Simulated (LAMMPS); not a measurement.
HgTe: geometry relaxation (part 1 of 2)

HgTe (P3₂21, 6 atoms in the cell), computed with classical potential CdTeZnSeHgS0.sw (style sw) (LAMMPS 22 Jul 2025 update 4).

The structure derives from a Materials Project entry. The run did not end well. The geometry comes from this level: r2scan-rvv10.

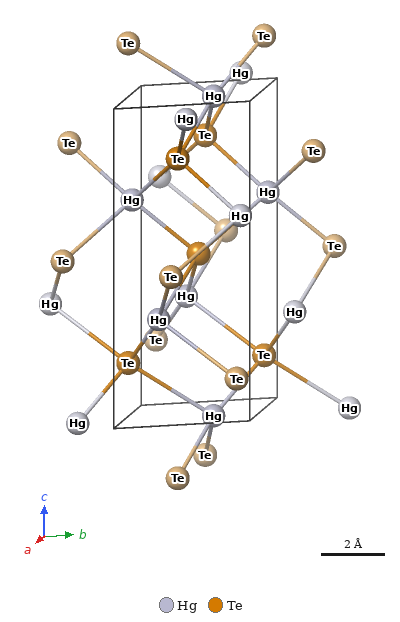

Figure 1. The input geometry (ball-and-stick view of the cell of the calculation, seen slightly off an axis; neighbours outside the cell are drawn fainter). Near neighbours in the crystal (not all of them lie inside the picture): Hg has 4 Te at 2.72 to 3.21 Å; Te has 4 Hg at 2.72 to 3.21 Å.

**The input**
```
units metal
boundary p p p
atom_style atomic
read_data data.lmp
pair_style sw
pair_coeff * * CdTeZnSeHgS0.sw Hg Te
thermo_style custom step pe press pxx pyy pzz pyz pxz pxy vol fmax
thermo_modify format float %.8f
dump 1 all custom 10 dump.lmp id type x y z fx fy fz
dump_modify 1 sort id format float %.8f
thermo 10
fix 1 all box/relax tri 0.0 vmax 0.001
min_style cg
minimize 0.0 1.0e-6 400 4000
minimize 0.0 1.0e-6 400 4000
unfix 1
undump 1
write_dump all custom end.lmp id type x y z modify sort id format float %.8f
run 0
```

**File data.lmp**
```
crystal

6 atoms
2 atom types

0.0 4.56308497 xlo xhi
0.0 3.95174750 ylo yhi
0.0 10.29169746 zlo zhi
-2.28154248 0.00000000 0.00000000 xy xz yz

Masses

1 200.5920
2 127.6000

Atoms

1 1 1.52418354 2.63996332 0.00000000
2 1 1.51471790 0.00000000 6.86113164
3 1 -0.75735895 1.31178418 3.43056582
4 2 1.20714080 2.09082920 5.14584873
5 2 2.14880336 0.00000000 1.71528291
6 2 3.48868329 1.86091830 8.57641455
```

Machine: 1 thread of Arm Neoverse V1, 24 GiB of memory available, shared host.

Command:
```bash
lmp -in in.lmp -log none -nocite
```

**Output**
```
using 1 OpenMP thread(s) per MPI task
Reading data file ...
  triclinic box = (0 0 0) to (4.563085 3.9517475 10.291697) with tilt (-2.2815425 0 0)
WARNING: Triclinic box skew is large. LAMMPS will run inefficiently. (src/src/domain.cpp:221)
  1 by 1 by 1 MPI processor grid
  reading atoms ...
  6 atoms
  read_data CPU = 0.000 seconds
Neighbor list info ...
  max neighbors/atom: 2000, page size: 100000
  master list distance cutoff = 6.6320004
  ghost atom cutoff = 6.6320004
  binsize = 3.3160002, bins = 3 2 4
  1 neighbor lists, perpetual/occasional/extra = 1 0 0
  (1) pair sw, perpetual
      attributes: full, newton on
      pair build: full/bin/atomonly
      stencil: full/bin/3d
      bin: standard
Setting up cg style minimization ...
  Unit style    : metal
  Current step  : 0
WARNING: Energy due to 6 extra global DOFs will be included in minimizer energies
 (src/src/min.cpp:222)
Per MPI rank memory allocation (min/avg/max) = 4.202 | 4.202 | 4.202 Mbytes
   Step         PotEng         Press           Pxx            Pyy            Pzz            Pyz            Pxz            Pxy           Volume          Fmax
         0  -6.16229932 -26878.12178059 -33950.89404547 -33950.89385947 -12732.57743684 -0.00040472 0.00004055 -0.00011289 185.58153139 1.73518633
        10  -6.27345272 -17988.27382430 -25756.36105422 -25757.94337907 -2450.51703960 16.48435665 954.98468116 846.30290890 181.40867182 1.87785022
        20  -6.38187611 -8982.39975109 -17152.34523304 -17158.08911775 7363.23509753 61.75422263 2090.16444386 1894.00323554 177.96771386 1.94989584
        30  -6.51287081 -3279.88407741 -11020.81194400 -11078.75551646 12259.91522824 102.82015591 2921.71056340 2682.65473113 175.62027544 1.92647564
        40  -6.64379658 -1603.33170456 -8464.71791582 -8625.04828186 12279.77108400 94.45106649 3147.65839933 2756.01200370 174.38977471 1.84513756
        50  -6.76467164 -1060.59236215 -7207.06652517 -7446.50740941 11471.79684814 47.78660257 3167.63269868 2421.49399627 173.52084805 1.75124733
        60  -6.87890542 -790.79436820 -6549.93654758 -6832.02543900 11009.57888198 -19.20642140 3225.32937082 1926.55790032 172.74270033 1.65305793
        70  -6.98382265 -609.01675631 -6377.61549606 -6670.96565334 11221.53088046 -89.71610100 3451.23387956 1447.01360384 172.00559514 1.55672410
        80  -7.07684408 -432.91267084 -6597.10323259 -6852.90799135 12151.27321142 -147.71690910 3882.36669207 1108.52667974 171.30955245 1.46747001
        90  -7.15796961 -211.01481253 -7070.72054611 -7203.72774943 13641.40385794 -175.10242580 4464.82661103 994.60102779 170.66855410 1.38771899
       100  -7.22931916 77.14773364 -7643.45184281 -7553.71223391 15428.60727765 -154.10939822 5096.25584475 1145.31990012 170.09438835 1.31706253
       110  -7.29347663 420.44849681 -8179.67872612 -7801.66481999 17242.68903655 -75.42679253 5673.53270103 1548.61363537 169.59032900 1.25372935
       120  -7.35251726 790.48197257 -8577.54637879 -7918.44156395 18867.43386046 56.12077274 6119.28473545 2146.02426175 169.15185423 1.19579381
       130  -7.40782061 1160.37546678 -8768.99123400 -7914.69934536 20164.81697968 222.17123926 6388.40399632 2850.54381588 168.77101605 1.14167977
       140  -7.46019671 1514.40823247 -8720.92153171 -7811.76524526 21075.91147439 396.26706028 6463.76940352 3564.26394714 168.44100737 1.09025491
       150  -7.51006385 1846.45202931 -8439.54388690 -7628.18299531 21607.08297014 551.18724543 6348.15128079 4193.07735815 168.15865336 1.04077005
       160  -7.55759908 2153.52462922 -7969.91128637 -7376.98366677 21807.46884079 665.33043460 6056.55769666 4660.77703129 167.92432276 0.99277276
       170  -7.60284740 2430.97703167 -7384.09259844 -7067.32724402 21744.35093746 726.08505362 5611.91178231 4921.59737305 167.74005088 0.94605386
       180  -7.64579564 2671.73501511 -6759.93918009 -6707.63169061 21482.77591604 730.14639530 5045.34026210 4966.41498848 167.60719538 0.90061368
       190  -7.68642215 2868.28218678 -6159.81469868 -6308.55680053 21073.21805953 682.82461792 4398.45845667 4819.34357714 167.52476405 0.85658527
       200  -7.72472846 3015.38736211 -5618.79550536 -5883.91798337 20548.87557506 597.23750673 3721.32707609 4526.73917711 167.48896537 0.81410768
       210  -7.76075408 3112.23547177 -5145.82041627 -5449.26296247 19931.78979405 491.43700630 3063.34770710 4143.70294347 167.49393246 0.77324279
       220  -7.79457643 3162.31813742 -4733.53006547 -5019.74807309 19240.23255082 383.05392495 2462.98906580 3722.25256568 167.53299000 0.73398459
       230  -7.82630071 3171.36379693 -4368.48885500 -4607.78633370 18490.36657949 284.87616056 1943.01056991 3303.37696326 167.59964468 0.69629575
       240  -7.85604518 3145.45013433 -4037.32730310 -4221.03734647 17694.71505255 203.59822897 1511.26120042 2913.70808733 167.68807530 0.66012440
       250  -7.88392714 3089.88248454 -3729.34504407 -3862.03970372 16861.03220143 140.75833053 1164.25456338 2566.17562450 167.79331887 0.62541045
       260  -7.91005340 3008.61468046 -3436.99387093 -3529.31549103 15992.15340333 94.49350728 891.58335836 2263.07804103 167.91127760 0.59208883
       270  -7.93451608 2904.10869270 -3155.33546058 -3218.92334065 15086.58487933 61.29387165 679.99722361 1999.95918693 168.03861139 0.56009006
       280  -7.95739234 2777.49450848 -2881.21292455 -2925.80744823 14139.50389821 37.37996942 516.46086864 1769.20136836 168.17257746 0.52933859
       290  -7.97874650 2628.87938059 -2612.45082022 -2644.78308055 13143.87204254 19.59452945 389.92377526 1562.79455710 168.31086508 0.49974942
       300  -7.99863384 2457.68794512 -2347.18033636 -2371.14869593 12091.39286764 5.80153566 291.84284467 1374.03595402 168.45145940 0.47122332
       310  -8.01710563 2262.92455658 -2083.36449144 -2100.90552113 10973.04368230 -5.13741907 215.75351103 1198.10896864 168.59255970 0.44364001
       320  -8.03421636 2043.26399260 -1818.55732444 -1830.62717644 9778.97647869 -13.64809220 156.35055394 1031.76034442 168.73256560 0.41684699
       330  -8.05003542 1796.91828380 -1549.82094897 -1557.10998581 8497.68578619 -19.78835868 108.52566493 872.48429385 168.87013032 0.39063830
       340  -8.06467031 1521.24507247 -1273.62973314 -1276.92175680 7114.28670733 -23.50951336 66.62421996 717.60224086 169.00428066 0.36470856
       350  -8.07832286 1211.94213624 -985.49916350 -985.78081102 5607.10638324 -24.78833964 23.92232435 563.34501340 169.13464595 0.33853793
       360  -8.09146314 860.99677550 -678.63095144 -677.10360644 3938.72488437 -23.65551337 -27.96070449 403.46991581 169.26204736 0.31103322
       370  -8.10567913 447.57558511 -337.12711428 -335.26359153 2015.11746114 -20.14033858 -100.78719988 224.22657969 169.39124154 0.27876505
       380  -8.13867496 -3828.49374424 -3705.44571693 -3702.54715379 -4077.48836198 -15.96471160 -376.77144634 -189.67847049 169.86060441 0.20624696
       390  -8.15449902 535.87694907 711.86618921 720.17120979 175.59344822 -21.58002109 -93.49334239 -7.83235770 169.52525592 0.17193229
       400  -8.16779969 -2937.96734112 -2860.79538156 -2913.18575698 -3039.92088482 8.78164804 -197.75535341 -122.41031519 169.82850282 0.14156243
Loop time of 0.0133444 on 1 procs for 400 steps with 6 atoms

99.6% CPU use with 1 MPI tasks x 1 OpenMP threads

Minimization stats:
  Stopping criterion = max iterations
  Energy initial, next-to-last, final =
     -6.16229932441701  -8.16745366367487  -8.16779969085917
  Force two-norm initial, final = 6.8090538 0.62759838
  Force max component initial, final = 3.9325623 0.37396578
  Final line search alpha, max atom move = 0.0079406244 0.0029695218
  Iterations, force evaluations = 400 408

MPI task timing breakdown:
Section |  min time  |  avg time  |  max time  |%varavg| %total
---------------------------------------------------------------
Pair    | 0.0093543  | 0.0093543  | 0.0093543  |   0.0 | 70.10
Neigh   | 5.2688e-05 | 5.2688e-05 | 5.2688e-05 |   0.0 |  0.39
Comm    | 0.00043535 | 0.00043535 | 0.00043535 |   0.0 |  3.26
Output  | 0.0011269  | 0.0011269  | 0.0011269  |   0.0 |  8.44
Modify  | 0          | 0          | 0          |   0.0 |  0.00
Other   |            | 0.002375   |            |       | 17.80

Nlocal:              6 ave           6 max           6 min
Histogram: 1 0 0 0 0 0 0 0 0 0
Nghost:            319 ave         319 max         319 min
Histogram: 1 0 0 0 0 0 0 0 0 0
Neighs:              0 ave           0 max           0 min
Histogram: 1 0 0 0 0 0 0 0 0 0
FullNghs:          270 ave         270 max         270 min
Histogram: 1 0 0 0 0 0 0 0 0 0

Total # of neighbors = 270
Ave neighs/atom = 45
Neighbor list builds = 3
Dangerous builds = 0
Setting up cg style minimization ...
  Unit style    : metal
  Current step  : 400
WARNING: Energy due to 6 extra global DOFs will be included in minimizer energies
 (src/src/min.cpp:222)
Per MPI rank memory allocation (min/avg/max) = 5.47 | 5.47 | 5.47 Mbytes
   Step         PotEng         Press           Pxx            Pyy            Pzz            Pyz            Pxz            Pxy           Volume          Fmax
       400  -8.16779970 -2937.96779096 -2860.79593196 -2913.18630536 -3039.92113557 8.78181029 -197.75532961 -122.41029258 169.82850282 0.14156243
       410  -8.17868960 523.34409062 392.90011611 780.54105405 396.59110169 -208.06867290 -200.38158546 -175.08071288 169.57481017 0.11234685
       420  -8.18697784 -394.31664155 -1031.21621669 303.21270323 -454.94641117 -672.81658378 -667.44552221 -643.06081527 169.67965934 0.08889418
       430  -8.19306899 1102.52615856 1242.00138251 1063.99384171 1001.58325146 74.51396781 51.79145014 112.71469798 169.58400135 0.07165512
       440  -8.19810182 2302.12627582 1732.36967502 3001.57342728 2172.43572516 -644.79008203 -547.03321390 -477.77227104 169.51189600 0.05587957
       450  -8.20140407 -1074.53662536 -1499.33864916 -653.22171461 -1071.04951231 -430.76181017 -552.71475558 -419.09629326 169.79532580 0.04690853
       460  -8.20425617 -112.61245659 220.52557869 -422.45817226 -135.90477619 316.08310747 112.70980975 288.01757629 169.72822065 0.03752808
       470  -8.20800717 -475.19274113 -925.15163295 -24.63945844 -475.78713201 -455.51490216 -716.65568154 -508.54405076 169.77081479 0.02089098
       480  -8.20921346 750.42206072 662.55655448 857.30910701 731.40052067 -104.01846362 -197.51159032 -0.76517588 169.67268131 0.01387029
       490  -8.20977071 446.49581255 368.01223292 478.50157229 492.97363242 -68.92713034 73.48067150 223.61849785 169.69277684 0.00908662
       500  -8.20993603 -255.78101040 -225.87328461 -378.44092647 -163.02882012 54.60904144 -287.08531770 -160.93291953 169.74643117 0.00927661
       510  -8.21025537 1063.29538424 1532.00539144 751.93394817 905.94681310 336.63989390 23.15479481 87.38484099 169.65354264 0.01168812
       520  -8.21072961 291.13406981 412.97184896 128.33535867 332.09500180 41.79335322 6.06502703 26.43728893 169.69416155 0.01430437
       530  -8.21178452 538.44906200 409.63375752 591.27593677 614.43749173 -307.76144221 -809.80625222 -855.04501444 169.65279929 0.02056081
       540  -8.21317839 -153.66167181 -496.55473992 219.95492911 -184.38520461 -717.61759319 456.30592148 307.03212870 169.69942023 0.02489326
       550  -8.21460625 570.13693768 1566.06071897 -406.71362487 551.06371894 451.70579556 751.75881627 516.00530219 169.61239915 0.02946346
       560  -8.21626678 -981.27613904 -838.58376479 -1153.08978240 -952.15486993 -531.40736039 454.53704698 120.89654223 169.71239382 0.03133490
       570  -8.21818875 1730.40163527 1597.18562189 1943.51870027 1650.50058365 -1083.08205448 427.28071867 -52.03044602 169.45829840 0.03437470
       580  -8.22080208 -1163.96065174 -960.77446935 -1403.00229124 -1128.10519461 -967.43314066 763.80955438 112.84728395 169.64416645 0.03469840
       590  -8.22371705 1535.49460857 1789.29659741 1360.09718464 1457.09004365 -1338.31262897 1076.22367998 164.39356940 169.36498081 0.03549847
       600  -8.22567258 -1177.97317979 -1065.42121166 -1327.33579398 -1141.16253375 -1585.10256646 1006.71071632 -37.80914076 169.54434566 0.03330195
       610  -8.22747377 997.88998236 857.17186432 1193.06334121 943.43474156 -2051.96896520 986.56807907 -235.53999723 169.32627799 0.03324888
       620  -8.22895787 345.72541238 494.31054573 225.78976609 317.07592532 -1889.01652924 1325.04780402 -12.94348386 169.34575529 0.03203507
       630  -8.23071807 -1314.66143961 -1307.53640119 -1367.09513431 -1269.35278334 -2092.38315412 1305.35966984 -169.54207744 169.43879376 0.02958960
       640  -8.23253825 172.34014859 254.19875651 109.93754722 152.88414203 -2199.67176439 1560.21159326 -101.64612223 169.27255818 0.02899409
       650  -8.23402521 -1669.76069188 -1645.17816657 -1755.86862146 -1608.23528761 -2255.41709623 1584.16555433 -180.62218024 169.38555300 0.02672171
       660  -8.23548656 220.50594606 307.01022341 155.84175208 198.66586270 -2333.75831603 1809.36753776 -119.14546596 169.19408435 0.02704495
       670  -8.23696364 -1829.94817643 -1808.14841991 -1921.38881273 -1760.30729665 -2353.17596577 1820.15146700 -200.70890695 169.32352098 0.02473663
       680  -8.23855195 201.52342861 288.58414411 134.53122532 181.45491640 -2421.72895638 2068.27461453 -139.89889259 169.11582560 0.02534646
       690  -8.24017701 -1725.57276761 -1698.83532437 -1818.54237983 -1659.34059864 -2415.63153575 2094.88296879 -212.02579061 169.23100753 0.02323679
       700  -8.24164836 276.67608816 368.10740697 207.70948443 254.21137309 -2470.11588975 2338.16569343 -155.67354760 169.02717502 0.02416640
       710  -8.24303799 -1179.19575098 -1133.54674300 -1267.75323979 -1136.28727015 -2449.96196235 2365.49301404 -207.72337575 169.11017405 0.02267811
       720  -8.24441754 332.55785625 428.12601003 261.27739846 308.27016025 -2487.73778803 2577.22293538 -168.86629888 168.94766666 0.02348630
```

Time and hardware: the LAMMPS run behind this (6 atoms in its input) lasted 0.13 s of wall time on one thread of Arm Neoverse V1. The machine was shared with other jobs, which can slow a run.
